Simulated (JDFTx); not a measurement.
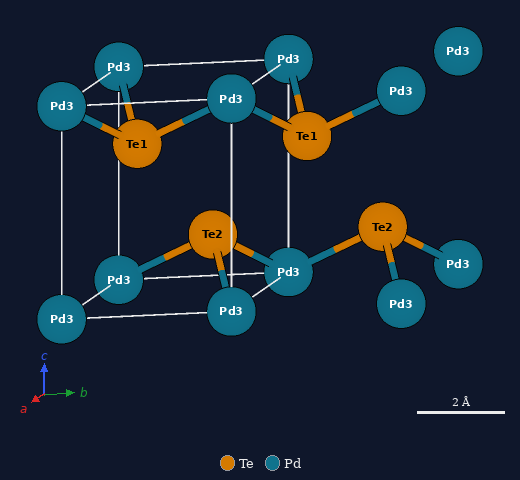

**Figure 1.** The input geometry (ball-and-stick view of the cell of the calculation, repeated 1 × 2 × 1, seen slightly off an axis; atoms are numbered from 1 in the order of the input). An atom can appear more than once, as a periodic image.

Run report: PdTe2, single-point calculation at one volume of an equation of state

System: PdTe2 (3 atoms in the cell).
Method: Kohn-Sham DFT of a periodic cell, PBEsol, PseudoDojo-SR-PBEsol-0.4.1-standard, no spin polarisation (JDFTx 1.7.0 (patched build)).

The structure derives from an entry of the Crystallography Open Database. It belongs to a series of runs on one base structure; here: volume scaled by 0.96.

**Input**
```
lattice \
    7.5247874118    -3.7623937059     0.0000000000 \
    0.0000000000     6.5166570567     0.0000000000 \
    0.0000000000     0.0000000000     9.5561910642
coords-type Lattice
ion Te     0.6666666667     0.3333333333     0.7500000000 1
ion Te     0.3333333333     0.6666666667     0.2500000000 1
ion Pd     0.0000000000     0.0000000000     0.0000000000 1

ion-species pseudo/Te.upf
ion-species pseudo/Pd.upf
elec-cutoff 41 328
elec-ex-corr gga-PBEsol
kpoint-folding 8 8 5
elec-smearing Fermi 0.0018374661
elec-n-bands 33
electronic-SCF nIterations 100 energyDiffThreshold 1e-09
electronic-minimize nIterations 30 energyDiffThreshold 1e-7
forces-output-coords Cartesian

dump-name run.$VAR
dump End Ecomponents EigStats BandEigs Kpoints Forces Stress
```

Hardware: 1 thread of Arm Neoverse V1, 24 GiB of memory available, shared host.

Launched with:
```bash
jdftx -c 1 -i Te2Pd.in -o Te2Pd.out
```

**The program's output**
```
*************** JDFTx 1.7.0 (patched build) ***************

Input parsed successfully to the following command list (including defaults):
[... the input with its defaults ...]

---------- Setting up symmetries ----------

Found 24 point-group symmetries of the bravais lattice
Found 12 space-group symmetries with basis
Applied RMS atom displacement 3.54722e-10 bohrs to make symmetries exact.

---------- Initializing the Grid ----------
R =
[      7.52479     -3.76239            0  ]
[            0      6.51666            0  ]
[            0            0      9.55619  ]
unit cell volume = 468.602
G =
[   0.834998   0.482087         -0  ]
[          0   0.964173          0  ]
[          0         -0   0.657499  ]
Minimum fftbox size, Smin = [  64  64  80  ]
Chosen fftbox size, S = [  64  64  80  ]

---------- Initializing tighter grid for wavefunction operations ----------
R =
[      7.52479     -3.76239            0  ]
[            0      6.51666            0  ]
[            0            0      9.55619  ]
unit cell volume = 468.602
G =
[   0.834998   0.482087         -0  ]
[          0   0.964173          0  ]
[          0         -0   0.657499  ]
Minimum fftbox size, Smin = [  44  44  56  ]
Chosen fftbox size, S = [  48  48  56  ]

---------- Exchange Correlation functional ----------
Initalized PBEsol GGA exchange.
Initalized PBEsol GGA correlation.

---------- Setting up pseudopotentials ----------
Width of ionic core gaussian charges (only for fluid interactions / plotting) set to 0

Reading pseudopotential file 'pseudo/Te.upf':
  'Te' pseudopotential, 'PBESOL' functional
  Generated using ONCVPSP code by D. R. Hamann
  16 valence electrons, 3 orbitals, 6 projectors, 1001 radial grid points, with lMax = 2
    4D    l: 2   occupation: 10.0   eigenvalue: -1.528329
    5S    l: 0   occupation:  2.0   eigenvalue: -0.556831
    5P    l: 1   occupation:  4.0   eigenvalue: -0.219319
  Core radius for overlap checks: 2.04 bohrs.

Reading pseudopotential file 'pseudo/Pd.upf':
  'Pd' pseudopotential, 'PBESOL' functional
  Generated using ONCVPSP code by D. R. Hamann
  18 valence electrons, 3 orbitals, 6 projectors, 1001 radial grid points, with lMax = 2
    4S    l: 0   occupation:  2.0   eigenvalue: -3.132811
    4P    l: 1   occupation:  6.0   eigenvalue: -1.879401
    4D    l: 2   occupation: 10.0   eigenvalue: -0.148856
  Core radius for overlap checks: 1.48 bohrs.

Initialized 2 species with 3 total atoms.

Folded 1 k-points by 8x8x5 to 320 k-points.

---------- Setting up k-points, bands, fillings ----------
Reduced to 40 k-points under symmetry.
Computing the number of bands and number of electrons
Calculating initial fillings.
nElectrons:  50.000000   nBands: 33   nStates: 40

----- Setting up reduced wavefunction bases (one per k-point) -----
average nbasis = 5877.091 , ideal nbasis = 5875.891

---------- Setting up ewald sum ----------
Optimum gaussian width for ewald sums = 2.580227 bohr.
Real space sum over 1089 unit cells with max indices [  5  5  4  ]
Reciprocal space sum over 2535 terms with max indices [  6  6  7  ]

---------- Allocating electronic variables ----------
Initializing wave functions:  linear combination of atomic orbitals
Note: number of bands (33) exceeds available atomic orbitals (27)
Te pseudo-atom occupations:   s ( 2 )  p ( 4 )  d ( 10 )
Pd pseudo-atom occupations:   s ( 2 )  p ( 6 )  d ( 10 )
	FillingsUpdate:  mu: +0.547820785  nElectrons: 50.000000
LCAOMinimize: Iter:   0  F: -314.5008171139629667  |grad|_K:  1.080e-02  alpha:  1.000e+00
	FillingsUpdate:  mu: +0.662326330  nElectrons: 50.000000
LCAOMinimize: Iter:   1  F: -314.7697865474948458  |grad|_K:  3.804e-03  alpha:  4.889e-01  linmin:  1.611e-01  cgtest: -2.138e+00
LCAOMinimize: 	Bad step direction: g.d > 0.
[... 20 lines of inner loops ...]
LCAOMinimize: Iter:   8  F: -314.9586499907613302  |grad|_K:  1.971e-07  alpha:  8.583e-01  linmin:  1.905e-03  cgtest: -3.174e-02
	FillingsUpdate:  mu: +0.534077568  nElectrons: 50.000000
LCAOMinimize: Iter:   9  F: -314.9586499913767170  |grad|_K:  1.081e-07  alpha:  7.315e-01  linmin: -8.786e-04  cgtest:  7.110e-03
LCAOMinimize: Converged (|Delta F|<1.000000e-06 for 2 iters).

-------- Electronic minimization -----------
Will mix electronic density at each iteration.
	FillingsUpdate:  mu: +0.534077568  nElectrons: 50.000000
	FillingsUpdate:  mu: +0.520829045  nElectrons: 50.000000
SCF: Cycle:  0   F: -315.066707239390610   dF: -1.081e-01   |Residual|: 9.002e-02   |deigs|: 1.137e-01
	FillingsUpdate:  mu: +0.522585541  nElectrons: 50.000000
SCF: Cycle:  1   F: -315.086073908087542   dF: -1.937e-02   |Residual|: 6.193e-02   |deigs|: 1.464e-02
	FillingsUpdate:  mu: +0.518381115  nElectrons: 50.000000
SCF: Cycle:  2   F: -315.087784901706243   dF: -1.711e-03   |Residual|: 2.847e-02   |deigs|: 7.070e-03
	FillingsUpdate:  mu: +0.518358979  nElectrons: 50.000000
SCF: Cycle:  3   F: -315.089265652519714   dF: -1.481e-03   |Residual|: 6.222e-03   |deigs|: 4.124e-03
	FillingsUpdate:  mu: +0.518416389  nElectrons: 50.000000
SCF: Cycle:  4   F: -315.089275997727668   dF: -1.035e-05   |Residual|: 1.510e-03   |deigs|: 2.951e-04
	FillingsUpdate:  mu: +0.518407773  nElectrons: 50.000000
SCF: Cycle:  5   F: -315.089277108090982   dF: -1.110e-06   |Residual|: 4.734e-04   |deigs|: 1.270e-04
	FillingsUpdate:  mu: +0.518439745  nElectrons: 50.000000
SCF: Cycle:  6   F: -315.089277394028784   dF: -2.859e-07   |Residual|: 2.002e-04   |deigs|: 5.513e-05
	FillingsUpdate:  mu: +0.518447521  nElectrons: 50.000000
SCF: Cycle:  7   F: -315.089277436990869   dF: -4.296e-08   |Residual|: 8.007e-05   |deigs|: 2.701e-05
	FillingsUpdate:  mu: +0.518447252  nElectrons: 50.000000
SCF: Cycle:  8   F: -315.089277452589329   dF: -1.560e-08   |Residual|: 1.754e-05   |deigs|: 3.886e-05
	FillingsUpdate:  mu: +0.518446716  nElectrons: 50.000000
SCF: Cycle:  9   F: -315.089277455991180   dF: -3.402e-09   |Residual|: 8.816e-06   |deigs|: 1.807e-05
	FillingsUpdate:  mu: +0.518447032  nElectrons: 50.000000
SCF: Cycle: 10   F: -315.089277457291644   dF: -1.300e-09   |Residual|: 2.503e-06   |deigs|: 1.724e-05
	FillingsUpdate:  mu: +0.518447132  nElectrons: 50.000000
SCF: Cycle: 11   F: -315.089277457621790   dF: -3.301e-10   |Residual|: 2.160e-06   |deigs|: 1.126e-05
	FillingsUpdate:  mu: +0.518447076  nElectrons: 50.000000
SCF: Cycle: 12   F: -315.089277457759295   dF: -1.375e-10   |Residual|: 1.297e-06   |deigs|: 1.647e-05
SCF: Converged (|Delta E|<1.000000e-09 for 2 iters).

Setting wave functions to eigenvectors of Hamiltonian

# Stress tensor in Cartesian coordinates [Eh/a0^3]:
[ -0.000285135            0            0  ]
[            0 -0.000285135            0  ]
[            0            0 -0.000206002  ]

# Ionic positions in lattice coordinates:
ion Te   0.666666666666667   0.333333333333333   0.750000000000000 1
ion Te   0.333333333333333   0.666666666666667   0.250000000000000 1
ion Pd   0.000000000000000  -0.000000000000000   0.000000000000000 1

# Forces in Cartesian coordinates:
force Te   0.000000000000000   0.000000000000000  -0.023489848190505 1
force Te   0.000000000000000   0.000000000000000   0.023489848190505 1
force Pd   0.000000000000000   0.000000000000000   0.000000000000000 1

# Energy components:
   Eewald =     -211.1109148385524179
       EH =       87.9061582003884041
     Eloc =     -253.0297295139869505
      Enl =      -58.1791355010066695
      Exc =      -69.3745163873248885
 Exc_core =       29.1644419607351253
       KE =      159.5349772627449454
-------------------------------------
     Etot =     -315.0887188170024729
       TS =        0.0005586407568124
-------------------------------------
        F =     -315.0892774577592945

IonicMinimize: Iter:   0  F: -315.089277457759295  |grad|_K:  1.107e-02
IonicMinimize: None of the convergence criteria satisfied after 0 iterations.

#--- Lowdin population analysis ---
# oxidation-state Te -0.238 -0.238
# oxidation-state Pd +0.790

Dumping 'run.eigStats' ...
	eMin: -2.624148 at state 2 ( [ +0.000000 +0.000000 +0.400000 ] spin 0 )
	HOMO: +0.517492 at state 5 ( [ +0.000000 +0.125000 +0.400000 ] spin 0 )
	mu  : +0.518447
	LUMO: +0.518584 at state 34 ( [ +0.250000 +0.250000 +0.000000 ] spin 0 )
	eMax: +0.949954 at state 20 ( [ +0.000000 +0.500000 +0.400000 ] spin 0 )
	HOMO-LUMO gap: +0.001092
	Optical gap  : +0.018195 at state 15 ( [ +0.000000 +0.375000 +0.400000 ] spin 0 )
Done!
```

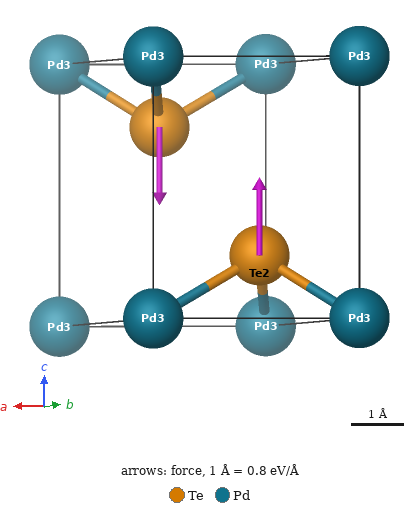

**Figure 2.** Forces on the atoms as pink arrows (ball-and-stick view of the cell of the calculation, seen at an oblique angle; atoms are numbered from 1 in the order of the input). The largest act on Te1, Te2 (1.21 eV/Å). The geometry is not a stationary point of this energy.

**Results in brief**

| quantity | value |
| --- | --- |
| outcome | converged |
| space group (tolerance 0.01 Å) | P-3m1 (164) |
| electrons treated | 50 |
| free energy | −8574.0160 eV |
| Fermi energy | 14.108 eV |
| gap on the k-point mesh | none (metallic) |
| pressure | 7.61 GPa |
| largest force (length of the vector) | 1.208 eV/Å |
| wall time | 7 min |
| peak memory | 0.38 GiB |

The cell is under a pressure of 7.6 GPa at this level, so it is not at its volume of zero pressure.
